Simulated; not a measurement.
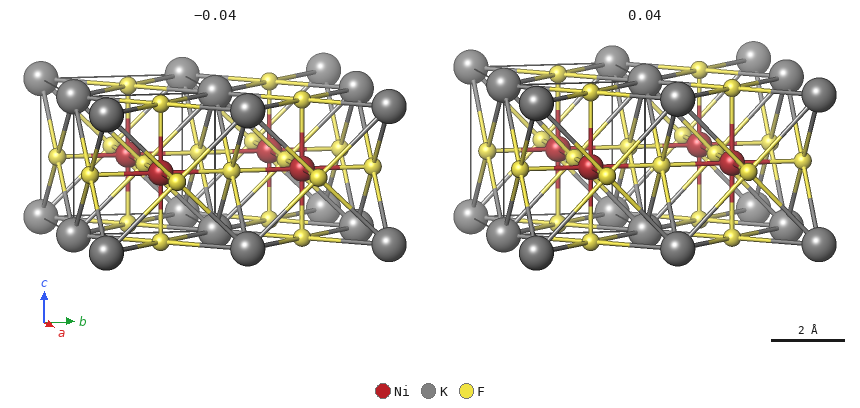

Solid KNiF3 (set up in P4/mmm), held at several strains, with the atoms relaxed (per unit of the tabulated number the cell is strained by 1.0 along c). The picture shows the first and the last member. A ball-and-stick model of the cell of the calculation, repeated 2 × 2 × 1 with one cell outlined, seen slightly off an axis.

Computed with an electronic-structure code: PBEsol, built-in PAW. (plane-wave cutoff 420 eV; k-point mesh 6 × 6 × 6; occupations fermi-dirac; smearing width 0.05 eV; collinear spin; atoms relaxed in a fixed cell; force threshold 0.01 eV/Å)

```json
{"strain": "−0.04", "energy (meV/atom)": "11.99"}
{"strain": "−0.02", "energy (meV/atom)": "?"}
{"strain": "−0.01", "energy (meV/atom)": "0.70"}
{"strain": "0", "energy (meV/atom)": "0.00"}
{"strain": "0.01", "energy (meV/atom)": "0.55"}
{"strain": "0.02", "energy (meV/atom)": "2.23"}
{"strain": "0.04", "energy (meV/atom)": "8.56"}
```

> One row is withheld. What does the calculation give there?

A parabola through three neighbouring rows (−0.04, −0.01, 0) gives, with Lagrange weights, (0.1667)(11.99) + (1.3333)(0.70) + (−0.5000)(0.00) = 2.93 meV/atom. The calculation gives 2.89 meV/atom. The estimate is 0.04 meV/atom too high. From the first member to the last: F–Ni 1.920 → 2.080 Å, F–K 2.772 → 2.886 Å.

The whole series:

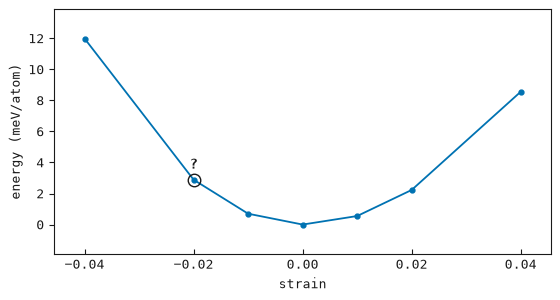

Whether another phase lies lower wasn't checked.

Limits of the set-up: only the magnetic order of this start and cell was tried (total moment 2.0 μB per cell).

Timing: 7 timed runs behind this (PBEsol relaxation; inputs of 5 atoms) took 5.9 to 12 s of wall time each (median 11 s), on 2 threads of Intel Xeon Platinum 8259CL (Skylake/Cascade Lake). Launch command: `dft run input.yaml --threads 2 --pin off --max-ram 5632MiB --backend cpu --events-out ev --progress --plain --runs-dir out`. The hosts were shared with other jobs. The program was a development build.
